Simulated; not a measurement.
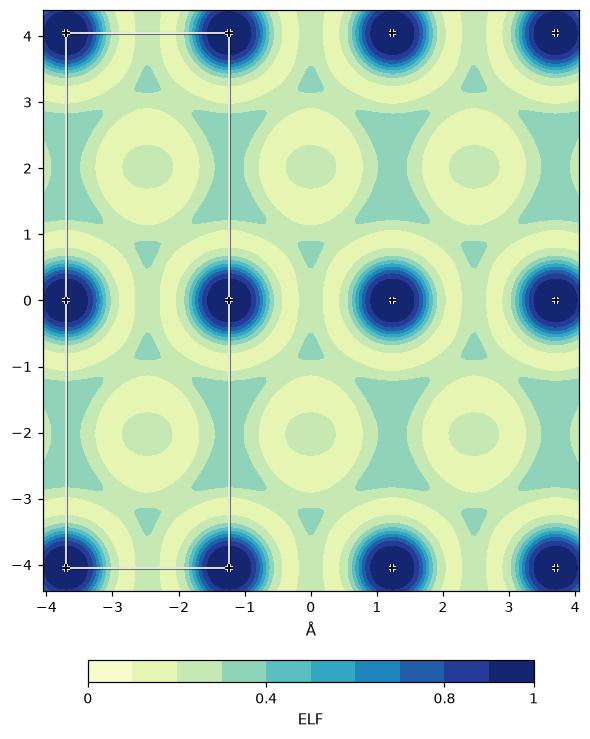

The ELF on a plane through atoms (crosses mark nuclei in the plane).

Theory: Kohn-Sham DFT of a periodic cell, PBE, built-in PAW.

Candidates:
A. TePd, a = 4.15 Å, b = 4.15 Å, c = 5.67 Å, α = 90.00°, β = 90.00°, γ = 120.00°. Space group P6₃/mmc; computed pressure about 5 GPa in this cell.
B. GdSi2Rh2, a = 4.05 Å, b = 4.05 Å, c = 10.01 Å, α = 90.00°, β = 90.00°, γ = 90.00°. Space group I4/mmm; a cell that goes back to a database of computed crystals (as listed there, or changed since), not necessarily the ambient phase; computed pressure about 2 GPa in this cell; spin-polarised.
C. Co, a = 2.47 Å, b = 2.47 Å, c = 8.09 Å, α = 90.00°, β = 90.00°, γ = 120.00°. Space group P6₃/mmc; a cell that goes back to a database of computed crystals (as listed there, or changed since), not necessarily the ambient phase; computed pressure about 5 GPa in this cell; spin-polarised.

Which system is this?

Candidate C: Co on the (100) plane of the conventional cell, which holds Co. Co–Co (2.47 Å): the ELF is about 0.25 at the midpoint (no shared electron pair shows on this line).

Cost: 3 timed runs behind this (PBE single point; inputs of 4 to 5 atoms) needed 2.6 to 15 s of wall time each, on 2 threads of various AMD EPYC, Arm Neoverse and Intel Xeon processors. The hosts were shared with other jobs. The program was a development build.
